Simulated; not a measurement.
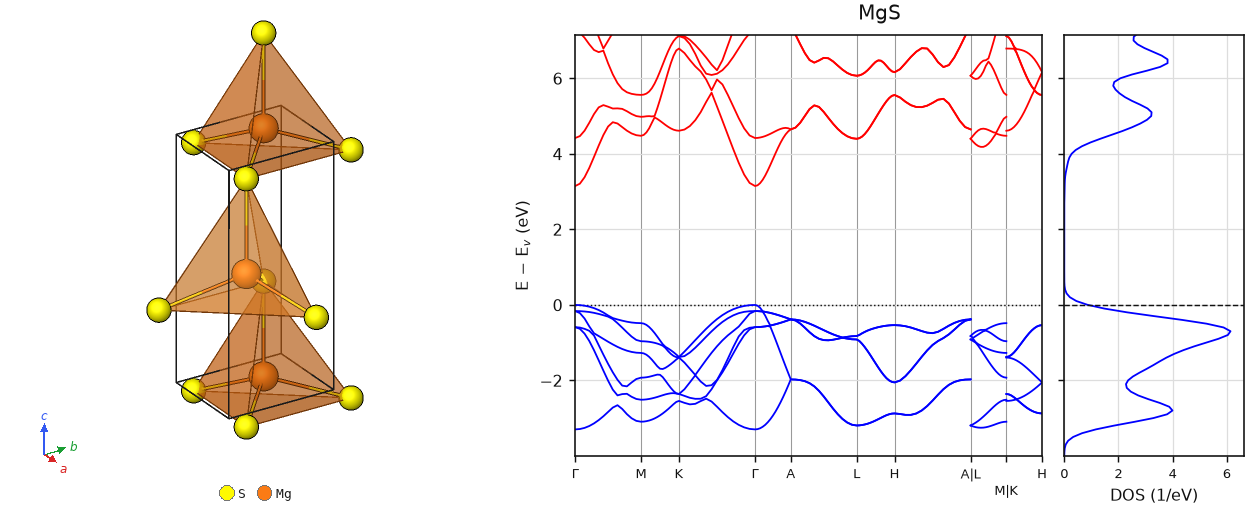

Band structure and density of states, beside the structure. Energies are counted from the top of the valence band. The DOS curve is built from the levels of the k mesh with Gaussians 0.55 eV wide, which also blur the band edges; ripples of that width can come from the mesh.

Structure: wurtzite MgS, space group P6_3mc, 4 atoms in the cell; a = 4.035 Å, c = 6.432 Å (hexagonal axes).

Level of theory: LDA, built-in PAW, no spin polarisation, no spin-orbit coupling, 8×8×4 k mesh, 420 eV cutoff.

> Read off the fundamental gap and say whether it is direct.

The bands leave a gap. The gap along this path is 3.15 eV and direct: both edges lie at Γ.

> How many bands meet at the valence-band top?

The top valence level at Γ is a single band, not degenerate (spin aside). The next level lies only 0.16 eV lower.

> Where is the tallest peak of the filled states in the window?

Within the window shown, the tallest peak of the filled states lies 0.7 eV under the valence-band top, at about 6.1 states per eV and cell.

> How much do the top valence band and the lowest conduction band disperse along the path?

The top valence band spans 1.4 eV and the lowest conduction band 2.5 eV.

The PAW data sets were made with another functional. LDA, GGA and most meta-GGA functionals understate gaps. The usual form of MgS is rocksalt.

Time and hardware: a run of the LDA band structure behind this (4 atoms in its input) needed 16 s on one thread of Intel Xeon at 2.3 GHz. Command: `dft run input.yaml --threads 1 --pin off --max-ram 3584MiB --backend cpu --events-out ev --progress --plain --runs-dir out`. The host was shared, and the program was a development build.
